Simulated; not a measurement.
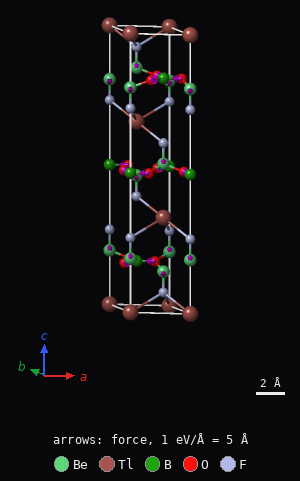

Starting geometry of a crystal of Be2TlBO3F2 (built on the measured structure type) with the computed forces as purple arrows. Style: ball-and-stick. Shown: the conventional cell (3 times the calculation's cell), slightly off an axis. Lengths and directions refer to the drawn axes.

All numbers below come from an electronic-structure code, DFT, r2SCAN+rVV10, plane waves, PAW. Set-up: plane-wave cutoff 500 eV; k-point mesh 6 × 6 × 6; occupations fermi dirac; smearing width 0.02 eV; no spin polarisation; cell and atoms relaxed; force threshold 0.005 eV/Å.

What follows when this structure is relaxed?

Answer. It isn't relaxed: the largest force vector, on O atoms, is 0.15 eV/Å. The final displacements have little in common with the starting forces (cosine between the two patterns 0.24). The largest moves relative to the cell, 0.15 Å, are those of F atoms. By element the largest moves are F 0.15 Å, Be 0.05 Å. O and Tl and B stay in place. The drawn cell changes as follows: a = b 4.473 → 4.438 Å (−0.8 %), c 20.754 → 19.079 Å (−8.1 %); the volume changes by −9.5 %. Near-neighbour distances that change, for instance: F–Tl 2.918 → 2.787 Å, Be–F 1.549 → 1.530 Å, Be–O 1.645 → 1.633 Å, B–O 1.379 → 1.371 Å. The space group stays R32 (No. 155). The energy falls by 14.0 meV per atom in 5 accepted moves (6 points after the start). Largest force component: 0.15 eV/Å at the start, 0.0014 eV/Å at the end. The pressure goes from −3.72 to 0.04 GPa. The SCF was repeated once at an unchanged geometry on a basis and grid sized afresh for the cell, which shifted the energy by 0.7 meV per atom at most. The run took roughly 4 core-minutes on a shared host.
